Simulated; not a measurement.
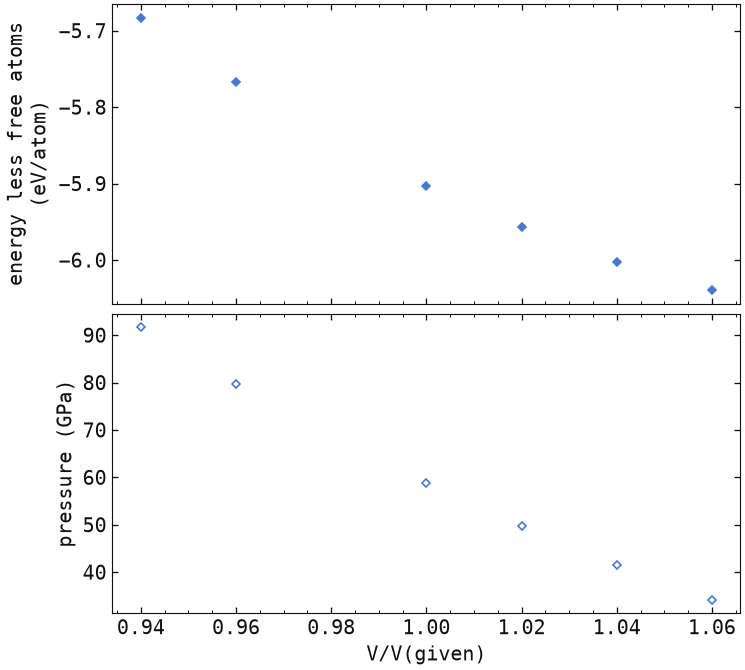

Plotted: energy less free atoms and pressure against V/V(given) for GaN, space group Fm-3m (No. 225).

Cell as given: a = 2.818 Å, b = 2.818 Å, c = 2.818 Å, α = 60.00°, β = 60.00°, γ = 60.00°; 2 atoms.

How it was computed, with an electronic-structure code: periodic Kohn-Sham DFT of a crystal at fixed atoms, scaled to the stated factor times the given cell; pressure positive in compression, energy less spherical unpolarised free atoms. Level: PBEsol.

method all-electron LAPW; relativity scalar; k mesh 10×10×10; occupations Fermi–Dirac; smearing width 0.02 eV; basis error target 0.25 (meV/atom); nucleus Gaussian.

V(given) is 7.91 Å³/atom.

The points at V/V(given) 0.98, 0.99 and 1.01 are left out of the plot. What values does the calculation give there?

```
V/V(given)  energy less free atoms (eV/atom)  pressure (GPa)
      0.98                           -5.8407            68.7
      0.99                           -5.8733            63.6
      1.01                           -5.9314            54.2
```

Keep in mind: cell far from its zero-pressure volume; the volumes run don't bracket the minimum of the energy, so any equilibrium value is extrapolated.

Run times: 9 timed runs behind this (inputs of 2 atoms) took 5.7 to 8.6 s of wall time each (median 6 s), on one thread of Intel Xeon 6975P-C (Granite Rapids). Launch command: `dft run input.yaml --threads 1 --pin off --max-ram 3072MiB --backend cpu --events-out ev --progress --plain --runs-dir out`. The hosts were shared with other jobs. The program was a development build.
